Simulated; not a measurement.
# Geometry relaxation of C₁₆HSi₁₆ (charge +1) (part 1 of 3)

- system: C₁₆HSi₁₆ (defect cell, 33 atoms in the cell, total charge +1)
- method: DFT PBE, scalar-relativistic, plane waves, PAW, no spin polarisation

The structure derives from a Materials Project entry. It belongs to a series of runs on one base structure; here: H interstitial, charge +1, atoms relaxed.

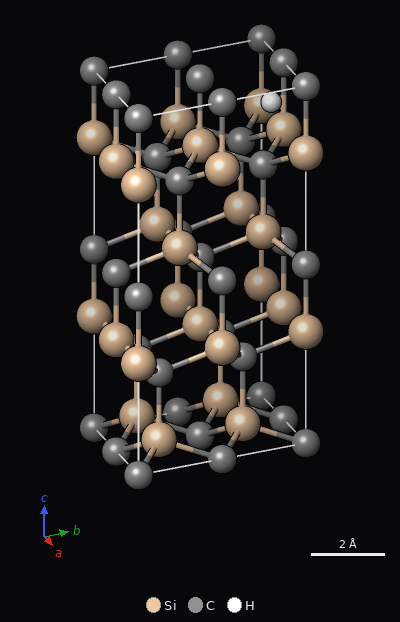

**Figure 1.** The structure as given in the input (ball-and-stick view of the cell of the calculation, seen slightly off an axis). An atom can appear more than once, as a periodic image.

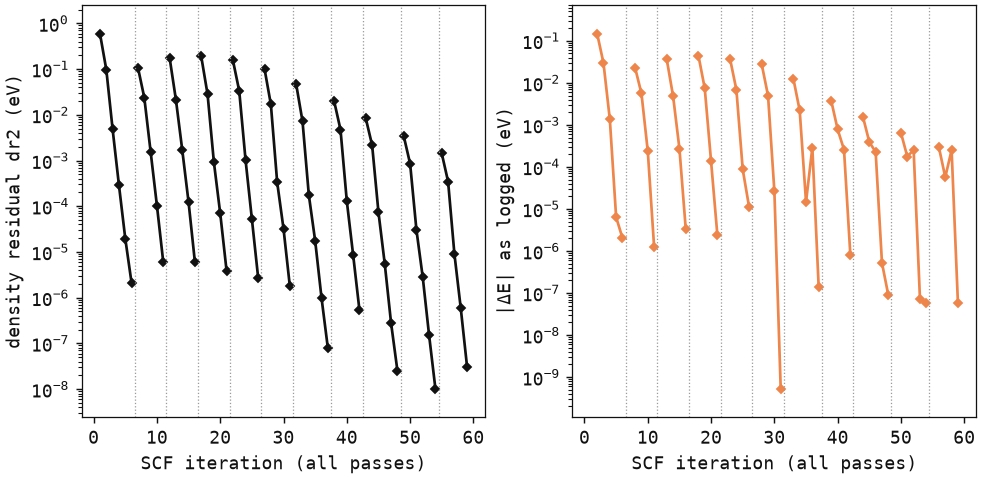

**Figure 2.** Convergence of the self-consistent field: density residual dr2 and size of the energy change against the SCF iteration. The dotted lines part the SCF passes of the relaxation: geometry steps, rejected trials and re-solves on a re-selected basis. The 11 passes take 5 to 6 iterations each, 59 in all.

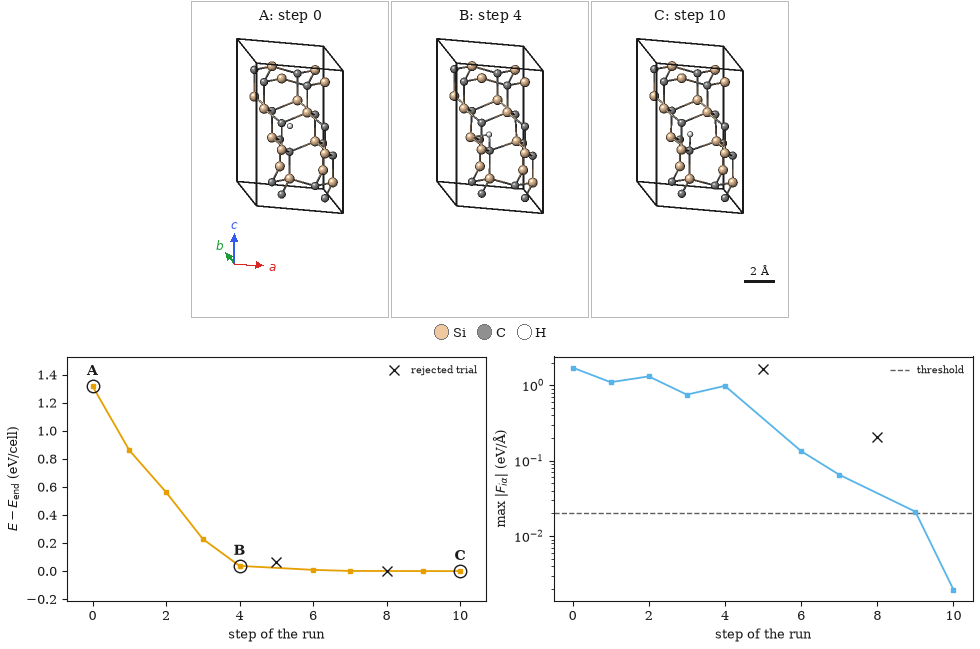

**Figure 3.** Frames of the relaxation (ball-and-stick view of the cell of the calculation (origin shifted), seen slightly off an axis) above the curves, on which the letters mark them (the first geometry is step 0 here and step 1 in the log).

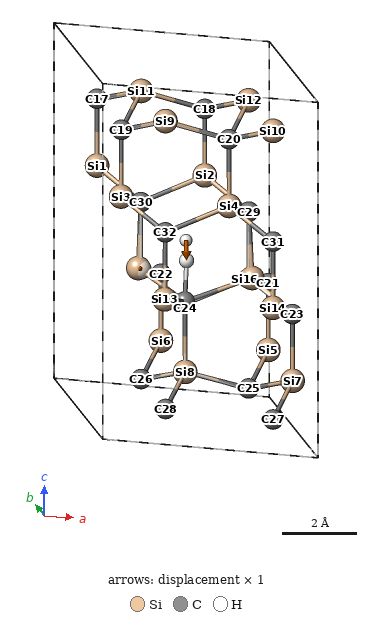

**Figure 4.** Start (faint) and end (solid) with the displacements as orange arrows, at true length (ball-and-stick view of the cell of the calculation (origin shifted), seen slightly off an axis). The energy falls by 1.319 eV per cell of the calculation in 10 geometry steps. The largest force component goes from 1.7 to 0.002 eV/Å. The line search rejected the trial steps at points 5, 8 (counted from 0) and went back. The largest move is that of H33, 0.56 Å. By element the largest moves are H 0.56 Å, Si 0.10 Å, C 0.09 Å. The cell stays as it was. Distances before and after: C24–H33 1.772 → 1.127 Å, Si8–C24 1.905 → 2.017 Å, Si15–C24 1.893 → 1.973 Å, Si15–C22 1.893 → 1.860 Å. New near contacts form: C24–H33 (1.77 → 1.13 Å). Among the angles that change: Si15–C23–Si16 109.6° → 103.6°, C24–Si15–C30 109.3° → 103.5°, C24–Si16–C29 109.3° → 103.6°. (Atoms are counted from 1 in the order of the input.)

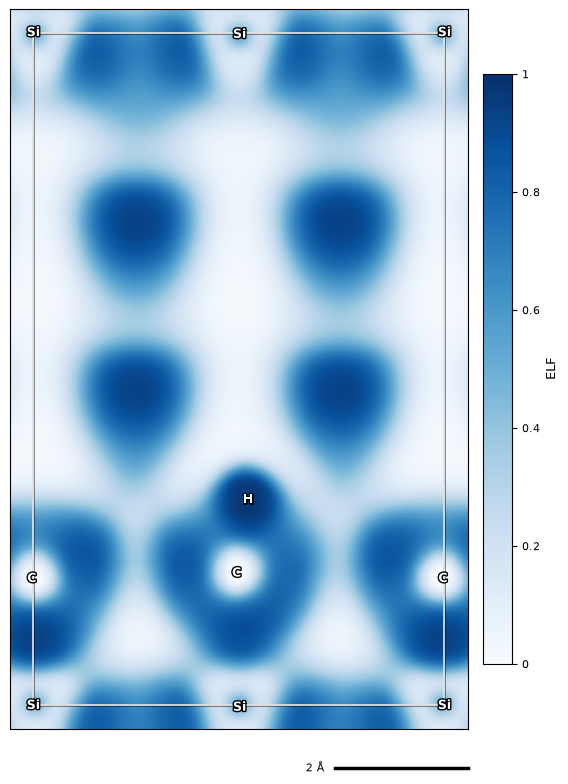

**Figure 5.** ELF on the (100) plane of the calculation cell. Atoms in the plane: Si, C and H. C–H (1.13 Å): the ELF climbs to about 1 towards the hydrogen, as it does in any bond to H (a covalent bond by its length). Si–C (1.91 Å): the ELF peaks at about 0.95 between the atoms, which marks localised, shared-pair bonding. The plotted fields are those of the smooth pseudo-waves, so they aren't physical inside the PAW spheres.

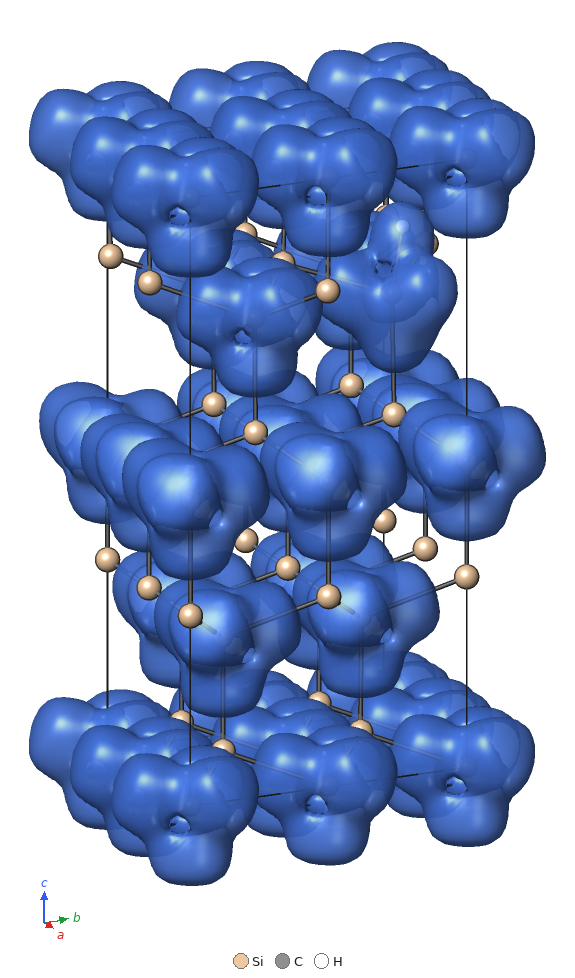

**Figure 6.** Isosurface of the electron localisation function at 0.7 (blue), seen slightly off an axis. Only the valence region is drawn (cores and ρ < 0.01 e/Å³ removed). Sticks mark near contacts. The outline is the calculation cell. Along the contacts the grid gives the following. C–H (1.13 Å): the ELF climbs to about 1 towards the hydrogen (a covalent bond by its length).

The input and output of the run follow.

## The input
```yaml
crystal:
  lattice:
    - [3.0941201811, -5.3591733584, 0.0]
    - [-6.1882403622, 1.0e-10, 0.0]
    - [0.0, 0.0, -10.1293391982]
  atoms:
    - { symbol: Si, position: [0.3333333333, 0.1666666667, 0.0621558122] }
    - { symbol: Si, position: [0.8333333333, 0.1666666667, 0.0621558122] }
    - { symbol: Si, position: [0.3333333333, 0.6666666667, 0.0621558122] }
    - { symbol: Si, position: [0.8333333333, 0.6666666667, 0.0621558122] }
    - { symbol: Si, position: [0.1666666667, 0.3333333333, 0.5621558122] }
    - { symbol: Si, position: [0.6666666667, 0.3333333333, 0.5621558122] }
    - { symbol: Si, position: [0.1666666667, 0.8333333333, 0.5621558122] }
    - { symbol: Si, position: [0.6666666667, 0.8333333333, 0.5621558122] }
    - { symbol: Si, position: [0.5, 0.5, 0.3121004435] }
    - { symbol: Si, position: [1.0, 0.5, 0.3121004435] }
    - { symbol: Si, position: [0.5, 1.0, 0.3121004435] }
    - { symbol: Si, position: [1.0, 1.0, 0.3121004435] }
    - { symbol: Si, position: [0.5, 0.5, 0.8121004435] }
    - { symbol: Si, position: [1.0, 0.5, 0.8121004435] }
    - { symbol: Si, position: [0.5, 1.0, 0.8121004435] }
    - { symbol: Si, position: [1.0, 1.0, 0.8121004435] }
    - { symbol: C, position: [0.3333333333, 0.1666666667, 0.2501925542] }
    - { symbol: C, position: [0.8333333333, 0.1666666667, 0.2501925542] }
    - { symbol: C, position: [0.3333333333, 0.6666666667, 0.2501925542] }
    - { symbol: C, position: [0.8333333333, 0.6666666667, 0.2501925542] }
    - { symbol: C, position: [0.1666666667, 0.3333333333, 0.7501925542] }
    - { symbol: C, position: [0.6666666667, 0.3333333333, 0.7501925542] }
    - { symbol: C, position: [0.1666666667, 0.8333333333, 0.7501925542] }
    - { symbol: C, position: [0.6666666667, 0.8333333333, 0.7501925542] }
    - { symbol: C, position: [0.0, 0.0, 0.4995521901] }
    - { symbol: C, position: [0.5, 0.0, 0.4995521901] }
    - { symbol: C, position: [0.0, 0.5, 0.4995521901] }
    - { symbol: C, position: [0.5, 0.5, 0.4995521901] }
    - { symbol: C, position: [0.0, 0.0, 0.9995521901] }
    - { symbol: C, position: [0.5, 0.0, 0.9995521901] }
    - { symbol: C, position: [0.0, 0.5, 0.9995521901] }
    - { symbol: C, position: [0.5, 0.5, 0.9995521901] }
    - { symbol: H, position: [0.6810564261, 0.8774590454, 0.9234554869] }
total_charge: 1
basis:
  ecutwfc: 420
  xc_grid: 2
kpoints:
  mp_grid: { grid: [2, 2, 2], shift: [0.0, 0.0, 0.0] }
hamiltonian:
  xc: pbe
scf:
  occupations: { method: gaussian, width: 0.02 }
output:
  forces: true
  stress: false
  eigenvalues: true
  write_density: true
  write_potential: true
  elf: true
  volumetric_format: npy
relax:
  adjacent_minimum: "off"
  f_tol: 0.02
  max_steps: 60
```

Run as:
```bash
dft run input.yaml --threads 4 --pin off --max-ram 10240MiB --backend cpu --events-out ev --progress --plain --runs-dir out
```

## What the program printed
```
Engine: dft, aarch64-unknown-linux-gnu
Pseudopotentials: kind: paw
Pseudopotential: Si, paw, valence charge 4, recommended cutoff 420 eV (normal), Si.paw
Pseudopotential: C, paw, valence charge 4, recommended cutoff 420 eV (normal), C.paw
Pseudopotential: H, paw, valence charge 1, recommended cutoff 420 eV (normal), H.paw
Functional definition: PBE
  parameter kappa = 0.804
  parameter beta = 0.06672455060314922
  exchange = pbe_x(kappa = kappa, mu = beta*pi^2/3)
  correlation = pbe_c(beta = beta)
Crystal: 33 atoms, lattice volume = 335.928 Å³
Basis set: ecut = 420 eV, 6603 PW (Γ), exchange–correlation on 90×90×144 points (8 copies of the dense FFT grid, shifted against one another)
Bands: 97, of which v1, the nominal top of the filled ones, is band 64 counted from 1 (63 counted from 0)
Symmetry: 1 space group operations
Space group: P1 (ITA 1), of the structure as read, at distance tolerance 7.0e-5 Å
k-points: 8
Non-local potential: Si, projectors of the file, l = 0: 2, l = 1: 2, l = 2: 2
Non-local potential: C, projectors of the file, l = 0: 2, l = 1: 2, l = 2: 1
Non-local potential: H, projectors of the file, l = 0: 2, l = 1: 1
PAW form: soft (Blöchl's): semilocal exchange-correlation on the pseudo side does not see the compensation charge
PAW one-centre angular grid: Si, 110 points (default); XC on 64 Gauss nodes
PAW one-centre angular grid: C, 110 points (default); XC on 64 Gauss nodes
PAW one-centre angular grid: H, 110 points (default); XC on 64 Gauss nodes
Initial density: superposition of atomic densities (neutral atoms scaled as one to the charged cell's electrons: chi_scale 0, normalization atom), corrected by the library's trained network
Initial wavefunctions: pseudopotential atomic-orbital guess
Functional: x = pbe(κ = 0.804, μ = 0.2195149727645171), c = pbe(β = 0.06672455060314922)
SCF iter   1: F=—  HF=-14216.752559 eV  |F-HF|=—  |Δ(HF+E_count)|=         —  Δρ=1.04e-2  dr2=5.96e-1  ethr=1.77e-3  ⟨swp⟩=6.0  Hψ=3522  notcnv=0  defer=105
preconditioner: auto → Resta (q_TF=auto, 2.323 Å⁻¹)  ε∞=4.8  [insulator: Δε(μ)=1.150 eV  Ē_g=11.835 eV  σ=0.020 eV  W_gap=1.00  n_scr=66 (ndim 8)  ℏωp=22.9 eV  f_vac=0.000  D(μ)=0.00/eV (n_scr^D=0)  ε∞_Penn≈4.8]
SCF iter   2: F=—  HF=-14216.604909 eV  |F-HF|=—  |Δ(HF+E_count)|=   1.48e-1  Δρ=4.39e-3  dr2=9.76e-2  ethr=4.66e-4  ⟨swp⟩=3.1  Hψ=1052  notcnv=0  defer=202
SCF iter   3: F=—  HF=-14216.575309 eV  |F-HF|=—  |Δ(HF+E_count)|=   2.96e-2  Δρ=9.68e-4  dr2=4.80e-3  ethr=7.62e-5  ⟨swp⟩=3.0  Hψ=1124  notcnv=0  defer=208
SCF iter   4: F=—  HF=-14216.573938 eV  |F-HF|=—  |Δ(HF+E_count)|=   1.37e-3  Δρ=2.95e-4  dr2=2.88e-4  ethr=3.75e-6  ⟨swp⟩=2.0  Hψ=1142  notcnv=0  defer=208
SCF iter   5: F=—  HF=-14216.573932 eV  |F-HF|=—  |Δ(HF+E_count)|=   6.38e-6  Δρ=6.89e-5  dr2=1.95e-5  ethr=2.25e-7  ⟨swp⟩=2.0  Hψ=1047  notcnv=0  defer=208
SCF iter   6: F=-14216.573933 eV  HF=-14216.573934 eV  |F-HF|=7.52e-7  |Δ(HF+E_count)|=   2.03e-6  Δρ=2.21e-5  dr2=2.06e-6  ethr=7.81e-9  ⟨swp⟩=20.1  Hψ=7913  notcnv=0
SCF 1 converged in 6 iterations: F = -14216.573933 eV  dr2 = 2.06e-6
  Residual-converged pass: ⟨swp⟩=1.0  Hψ=808  notcnv=0  max |occ|·‖R‖ = 7.0e-9 eV (tolerance 1.0e-8 eV)  dr2=2.06e-6  dr2_onsite=3.45e-8  max |Δocc| = 1.4e-90
  greatest PAW one-centre occupation: 0.647 electrons in one spin orbital (limit 2), on the C atom at site 23 (counted from 0), in its partial waves of l = 0
relax step   1: F+E_penalty+E_count = -14216.57393322 eV  Δ(F+E_penalty+E_count) = +0.000e0 eV  max|allowed force component| = 1.712e0 eV/Å  Δτ_max = 0.0000 Å  (6 SCF iters, dr2 threshold 1.00e-5 eV, accepted)
Initial density: handed on by an earlier stage of this run
Initial wavefunctions: those handed on with the density
iter 1 solved again at ethr=8.36e-5 eV; its pass at ethr=3.10e-3 eV (dr2=1.07e-1 eV) is discarded
SCF iter   1: F=—  HF=-14217.059413 eV  |F-HF|=—  |Δ(HF+E_count)|=         —  Δρ=5.00e-3  dr2=1.08e-1  ethr=8.36e-5  ⟨swp⟩=1.0  Hψ=2806  notcnv=0  defer=209
preconditioner: auto → Resta (q_TF=auto, 2.323 Å⁻¹)  ε∞=4.8  [insulator: Δε(μ)=1.171 eV  Ē_g=11.818 eV  σ=0.020 eV  W_gap=1.00  n_scr=66 (ndim 8)  ℏωp=22.9 eV  f_vac=0.000  D(μ)=0.00/eV (n_scr^D=0)  ε∞_Penn≈4.8]
SCF iter   2: F=—  HF=-14217.036731 eV  |F-HF|=—  |Δ(HF+E_count)|=   2.27e-2  Δρ=2.52e-3  dr2=2.39e-2  ethr=8.36e-5  ⟨swp⟩=2.1  Hψ=927  notcnv=0  defer=209
SCF iter   3: F=—  HF=-14217.031138 eV  |F-HF|=—  |Δ(HF+E_count)|=   5.59e-3  Δρ=6.40e-4  dr2=1.57e-3  ethr=1.86e-5  ⟨swp⟩=2.4  Hψ=1128  notcnv=0  defer=209
SCF iter   4: F=—  HF=-14217.030901 eV  |F-HF|=—  |Δ(HF+E_count)|=   2.37e-4  Δρ=1.70e-4  dr2=1.03e-4  ethr=1.23e-6  ⟨swp⟩=2.0  Hψ=1043  notcnv=0  defer=209
SCF iter   5: F=-14217.030902 eV  HF=-14217.030903 eV  |F-HF|=3.08e-7  |Δ(HF+E_count)|=   1.24e-6  Δρ=4.19e-5  dr2=6.00e-6  ethr=7.81e-8  ⟨swp⟩=17.5  Hψ=7201  notcnv=0
SCF 2 converged in 5 iterations: F = -14217.030902 eV  dr2 = 6.00e-6
  greatest PAW one-centre occupation: 0.643 electrons in one spin orbital (limit 2), on the C atom at site 23 (counted from 0), in its partial waves of l = 0
relax step   2: F+E_penalty+E_count = -14217.03090238 eV  Δ(F+E_penalty+E_count) = -4.570e-1 eV  max|allowed force component| = 1.096e0 eV/Å  Δτ_max = 0.1949 Å  (5 SCF iters, dr2 threshold 1.00e-4 eV, accepted)
SCF iter   1: F=—  HF=-14217.370463 eV  |F-HF|=—  |Δ(HF+E_count)|=         —  Δρ=5.02e-3  dr2=1.78e-1  ethr=6.79e-4  ⟨swp⟩=3.4  Hψ=1917  notcnv=0  defer=193
preconditioner: auto → Resta (q_TF=auto, 2.323 Å⁻¹)  ε∞=4.7  [insulator: Δε(μ)=1.617 eV  Ē_g=11.846 eV  σ=0.020 eV  W_gap=1.00  n_scr=66 (ndim 8)  ℏωp=22.9 eV  f_vac=0.000  D(μ)=0.00/eV (n_scr^D=0)  ε∞_Penn≈4.7]
SCF iter   2: F=—  HF=-14217.334473 eV  |F-HF|=—  |Δ(HF+E_count)|=   3.60e-2  Δρ=2.29e-3  dr2=2.13e-2  ethr=1.39e-4  ⟨swp⟩=2.5  Hψ=964  notcnv=0  defer=202
SCF iter   3: F=—  HF=-14217.329664 eV  |F-HF|=—  |Δ(HF+E_count)|=   4.81e-3  Δρ=6.78e-4  dr2=1.70e-3  ethr=1.67e-5  ⟨swp⟩=2.0  Hψ=1044  notcnv=0  defer=203
SCF iter   4: F=—  HF=-14217.329392 eV  |F-HF|=—  |Δ(HF+E_count)|=   2.72e-4  Δρ=2.01e-4  dr2=1.22e-4  ethr=1.33e-6  ⟨swp⟩=2.0  Hψ=1086  notcnv=0  defer=203
SCF iter   5: F=-14217.329389 eV  HF=-14217.329389 eV  |F-HF|=1.99e-7  |Δ(HF+E_count)|=   3.31e-6  Δρ=4.24e-5  dr2=5.99e-6  ethr=5.87e-8  ⟨swp⟩=17.0  Hψ=7064  notcnv=0
SCF 3 converged in 5 iterations: F = -14217.329389 eV  dr2 = 5.99e-6
  greatest PAW one-centre occupation: 0.644 electrons in one spin orbital (limit 2), on the C atom at site 22 (counted from 0), in its partial waves of l = 0
relax step   3: F+E_penalty+E_count = -14217.32938912 eV  Δ(F+E_penalty+E_count) = -2.985e-1 eV  max|allowed force component| = 1.309e0 eV/Å  Δτ_max = 0.1952 Å  (5 SCF iters, dr2 threshold 7.51e-5 eV, accepted)
```

Run time: a run of the PBE relaxation behind this (33 atoms in its input) took 29 s of wall time on 4 threads of Intel Xeon 6975P-C (Granite Rapids), with a peak memory of 1.2 GiB. The host was shared, so the time is rough. The program was a development build.
